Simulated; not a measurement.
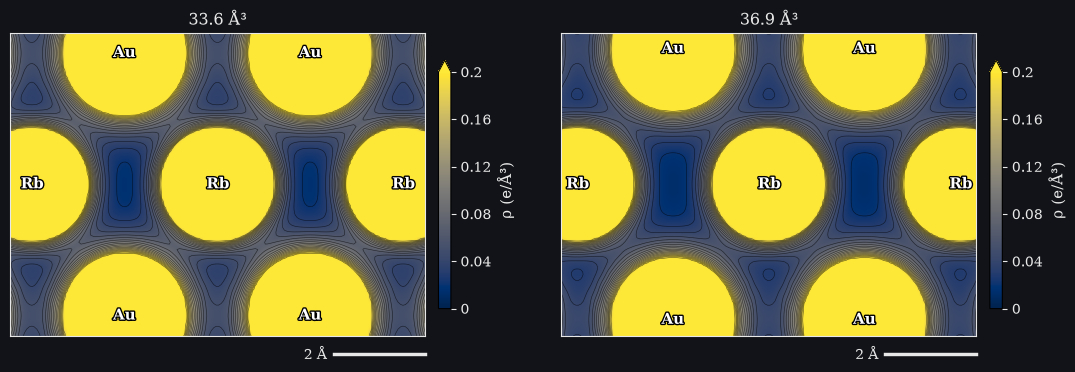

RbAu. The valence charge density (pseudo) of cells scaled evenly to different volumes (given per atom above each panel), on the (101) plane of each (indices in the axes of the cell below), at one length scale and on one colour scale.

Level of theory: DFT PBE, scalar-relativistic, plane waves, PAW.

The density is the valence pseudo-density of a PAW calculation; it isn't the true density close to the nuclei.

The largest cell:

```yaml
crystal:
  lattice:
    - [4.19523, 0.00000, 0.00000]
    - [0.00000, 4.19523, 0.00000]
    - [0.00000, 0.00000, 4.19523]
  atoms:
    - { symbol: Rb, position: [0.50000, 0.50000, 0.50000] }
    - { symbol: Au, position: [0.00000, 0.00000, 0.00000] }
```

| volume (Å³/atom) | Rb–Au contact in the plane (Å) | ρ at its midpoint (e/Å³) | pressure (GPa) | 
| --- | --- | --- | --- |
| 33.60 | 3.521 | 0.077 | 1.4 | 
| 34.70 | 3.559 | ? | ? | 
| 36.92 | 3.633 | 0.063 | 0.0 | 

### Estimate the missing row, and compare with the calculation.

Over the known rows ln ρ falls by 1.79 per Å of Rb–Au distance (the line through the two), which gives 0.072 e/Å³ at 3.559 Å; the calculation gives 0.072 e/Å³. For the pressure, a straight line in volume between the neighbouring rows gives 0.9 GPa; the calculation gives 0.9.

Wall-clock times with 2 atoms in the input: PBE single point (2 runs), 5.1 to 5.4 s each; PBE cell relaxation, 24 s. They ran on one thread of Arm Neoverse V1. Launch command: `dft run input.yaml --threads 1 --pin off --max-ram 2560MiB --backend cpu --events-out ev --progress --plain --runs-dir out`. The times give a sense of scale, and aren't a controlled comparison. The hosts were shared, and the program was a development build.
